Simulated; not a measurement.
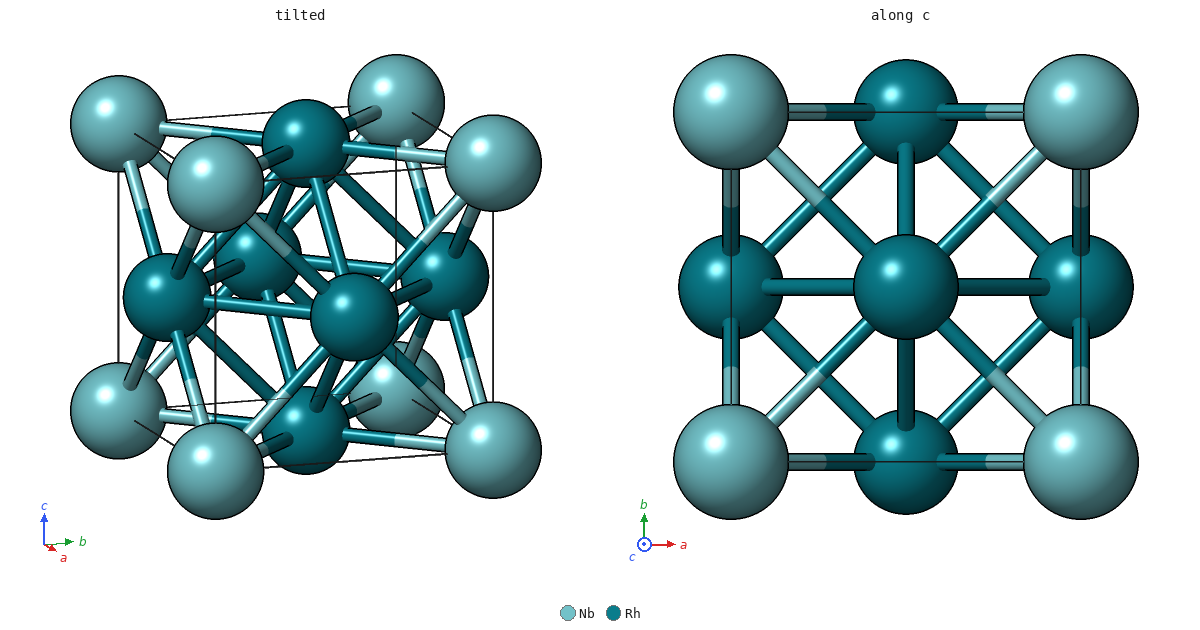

View slightly off an axis and along the c axis, drawn as a ball-and-stick model. The wireframe shows the conventional unit cell.

NbRh3, Cu₃Au (L1₂) type, space group Pm-3m (No. 221), a = 3.892 Å, b = 3.892 Å, c = 3.892 Å, α = 90.00°, β = 90.00°, γ = 90.00°. The initial geometry was a structure as deposited in the Crystallography Open Database. Earlier steps of the study may have refined or changed the cell and positions. It was the input of a calculation with the program.

This one geometry was computed with an electronic-structure code (DFT, plane waves, PAW) at four levels of theory: r2SCAN, PBE, PBEsol and PBE with spin-orbit coupling.

Which level gives the highest pressure at this volume, and what does that say about its equilibrium volume?

Answer. Highest: PBE (0.0 GPa) and PBE with spin-orbit coupling (0.1 GPa), which points to the largest equilibrium volume. Lowest, with the smallest volume: PBEsol (-9.3 GPa). Levels within 0.5 GPa of each other can't be told apart.

How does the band gap change with the level of theory?

Answer. All levels give a metal.

Collect the results in a table.

Answer.
| level | cutoff (eV) | k-mesh of the run's cell | gap (eV) | pressure (GPa) |
| --- | --- | --- | --- | --- |
| r2SCAN | 500 | 12×12×12 | metal | -5.1 |
| PBE | 420 | 12×12×12 | metal | 0.0 |
| PBEsol | 420 | 12×12×12 | metal | -9.3 |
| PBE with spin-orbit coupling | 420 | 12×12×12 | metal | 0.1 |

Gaps are taken on the k-mesh, the band path or extra points of each run.

Wall time of the runs with 4 atoms in the input: PBE single point, 27 s; PBEsol single point, 27 s; r2SCAN single point, 40 s; PBE single point with spin-orbit coupling, 55 s. They ran on one thread of Intel Xeon 6975P-C (Granite Rapids). The times give a sense of scale, and aren't a controlled comparison. The hosts were shared, so the times are rough. The program was a development build.
